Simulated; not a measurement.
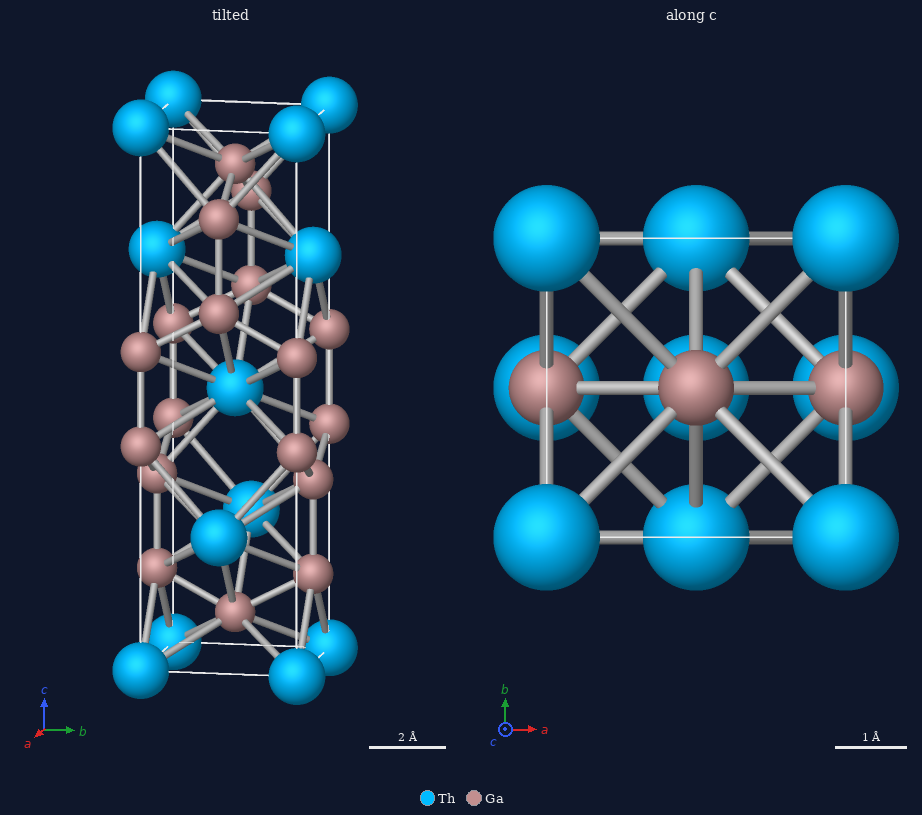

We look at a ball-and-stick model of the crystal slightly off an axis and along the c axis. The parallelepiped is the conventional unit cell. Cell: a = 4.237 Å, b = 4.237 Å, c = 14.670 Å, α = 90.00°, β = 90.00°, γ = 90.00°.

Give a description of the structure.

Composition: ThGa2. The symmetry is that of I4_1/amd (No. 141), on a body-centred tetragonal lattice. Content of the cell: 4 Th, 8 Ga (Z = 4). Each Th has twelve Ga at about 3.2 to 3.3 Å. Ga bonds to six Th and three Ga (about 3.2 to 3.3 Å to Th, 2.4 to 2.6 Å to Ga). The bonds build a three-dimensional framework.

The model was built from a structure as deposited in the Crystallography Open Database. Earlier steps of the study may have refined or changed the cell and positions. An electronic-structure calculation with the program was run on it.

At this level of theory the cell isn't at rest (force components up to 0.9 eV/Å), so its distances can differ from those at equilibrium, the more so the softer the solid.

The run behind this (6 atoms in its input) took 1.8 min (wall time) on 2 threads (processor not recorded). The program was a development build.
